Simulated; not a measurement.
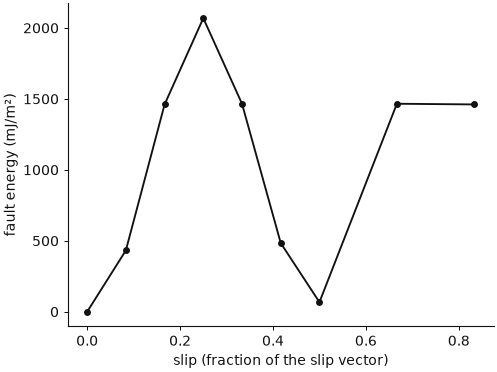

The picture above shows the fault energy against slip.

Computed with an electronic-structure code: rigid slide of a crystal across a plane by tilting cell vector c, one fault a cell, unrelaxed, by plane-wave density functional theory with PAW datasets, free energies less that of the undisturbed cell; scalar-relativistic. Level: PBE, no spin polarisation.

**For which of these solids was it computed?**
A. W, Im-3m (No. 229), 16.3 Å³/atom
B. NbP, I4_1md (No. 109), 16.0 Å³/atom
C. BN, P6_3mc (No. 186), 6.0 Å³/atom

B, NbP: fault energy from 0.0 mJ/m² to 2069.1 mJ/m². The others give: W, fault energy from 0.0 mJ/m² to 5068.1 mJ/m²; BN, fault energy from 0.0 mJ/m² to 10989.9 mJ/m².

For BN, limits of the calculation: reference crystal is not relaxed.

For W, limits of the calculation: atoms far too close at some points of the scan; reference crystal is not relaxed.

Timing: 26 of the runs behind this (PBE single point; inputs of 4 to 12 atoms) took 2.9 to 85 s of wall time each (median 19 s), on 2 threads of Arm Neoverse V1 or Arm Neoverse V2. The hosts were shared, and the program was a development build.
